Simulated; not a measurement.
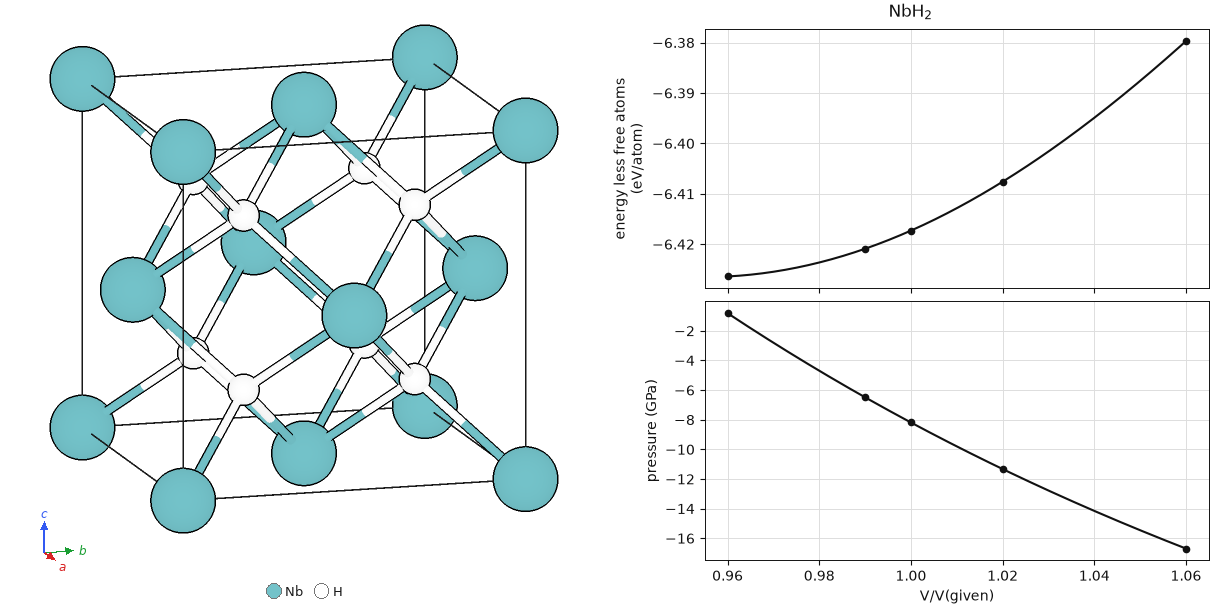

Plotted: energy less free atoms and pressure against V/V(given) for NbH₂, space group Fm-3m (No. 225). The conventional cell is drawn beside the plot.

Starting cell:
```xyz
3
Lattice="0.0000 2.2815 2.2815 2.2815 0.0000 2.2815 2.2815 2.2815 0.0000" Properties=species:S:1:pos:R:3 pbc="T T T"
Nb    0.0000    0.0000    0.0000
H     1.1407    1.1407    1.1407
H     3.4223    3.4223    3.4223
```

Calculation: periodic Kohn-Sham DFT of a crystal at fixed atoms, scaled to the stated factor times the given cell; pressure positive in compression, energy less spherical unpolarised free atoms. Level: LDA.

```csv
setting,value
method,all-electron LAPW
relativity,scalar
k mesh,15×15×15
occupations,Fermi–Dirac
smearing width,0.03 eV
basis error target,1 (meV/atom)
nucleus,Gaussian
```

V(given) is 7.92 Å³/atom.

Read off the course of the energy less free atoms.

Answer. It rises from −6.4264 eV/atom at V/V(given) 0.96 to −6.3797 eV/atom at 1.06.

What does the pressure do across the range?

Answer. It falls from −0.8 GPa at V/V(given) 0.96 to −16.7 GPa at 1.06.

Caveats: the volumes run don't bracket the minimum of the energy, so any equilibrium value is extrapolated.

Run times: 5 timed runs behind this (inputs of 3 atoms) took 12 to 23 s of wall time each (median 13 s), on one thread of Arm Neoverse V1 or Intel Xeon Platinum 8488C (Sapphire Rapids). Launch command: `dft run input.yaml --threads 1 --pin off --max-ram 4096MiB --backend cpu --events-out ev --progress --plain --runs-dir out`. The hosts were shared, and the program was a development build.
